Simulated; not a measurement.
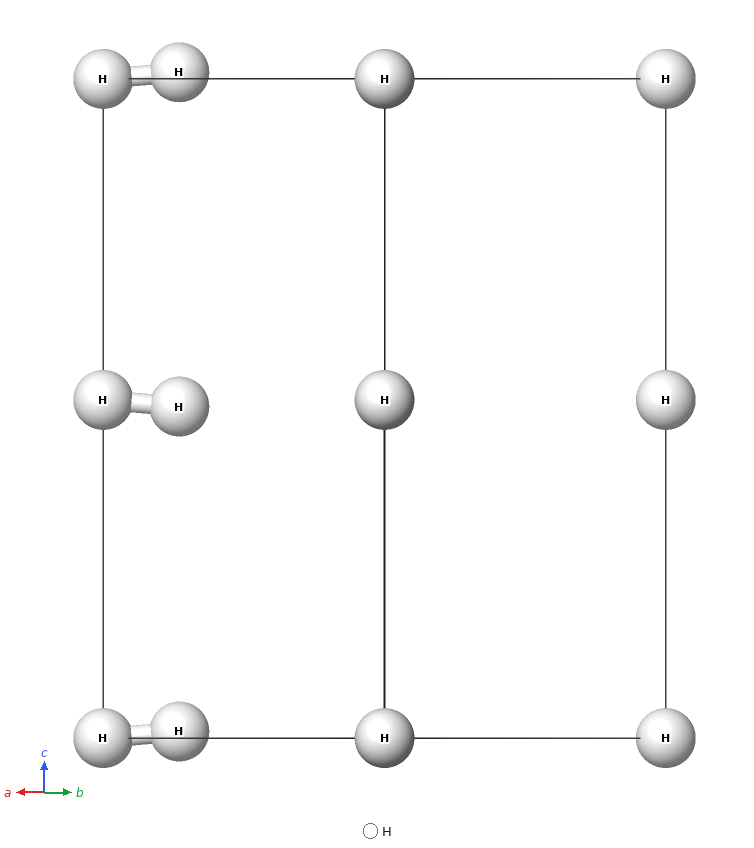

Ball-and-stick drawing of the structure, looking along [110]. One unit cell is outlined, and atoms on its boundary appear in each equivalent place.

The cell is given by a = 3.299 Å, b = 3.299 Å, c = 6.621 Å, α = 90.00°, β = 90.00°, γ = 117.83°.

The composition is H.

What is the coordination of H?

Answer. Each H has one H at about 0.8 Å.

Describe the bonded network.

Answer. The bonds build separate H2 groups.

It derives from a structure listed in the Materials Project. The cell was then strained or its atoms displaced on purpose. It went into a calculation with the program.

Run time: the PBE single point behind this (4 atoms in its input) took 1.8 s on one thread (processor not recorded). The program was a development build.
